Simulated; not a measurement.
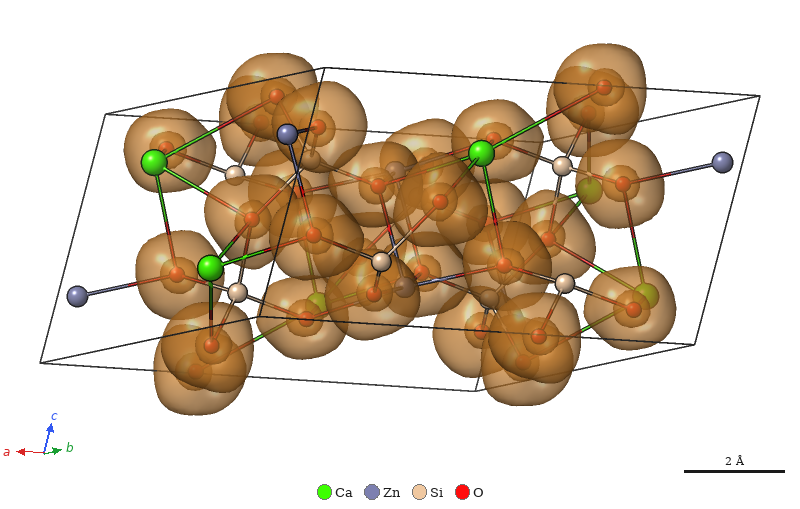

CaZnSi2O6. Isosurface of the ELF at 0.7 (orange), seen at an oblique angle. Only the valence region is drawn (cores and ρ < 0.01 e/Å³ removed). Sticks mark near contacts.

Space group C2/c; a cell that goes back to a database of computed crystals (as listed there, or changed since), not necessarily the ambient phase; not relaxed (largest force 0.4 eV/Å); computed pressure about −6 GPa in this cell.

Method: DFT, r2SCAN, plane-wave PAW, default files, scalar-relativistic.

Core electrons are frozen (PAW), and the valence fields are smoothed inside the atomic spheres.

Q: Describe the localisation domains.

A: The surface consists of 24 regions on O in which the atom's valence shell and bonds are merged, counted in one cell of 40 atoms. Any copies at cell faces, edges or corners count once. Along the contacts the grid gives the following. Si–O (1.61 Å): the ELF peaks at about 0.85 between the atoms (a shared but strongly polarised pair). Zn–O (2.09 Å): the ELF peaks at about 0.85 in the valence shell of O, 0.6 Å from its nucleus, and is about 0.20 at the midpoint (no localised pair shows between them).

Cost: the run behind this (20 atoms in its input) took 53 s of wall time on one thread of Intel Xeon Platinum 8488C (Sapphire Rapids). Launch command: `dft run input.yaml --threads 1 --pin off --max-ram 2560MiB --backend cpu --events-out ev --progress --plain --runs-dir out`. The host was shared, so the time is rough. The program was a development build.
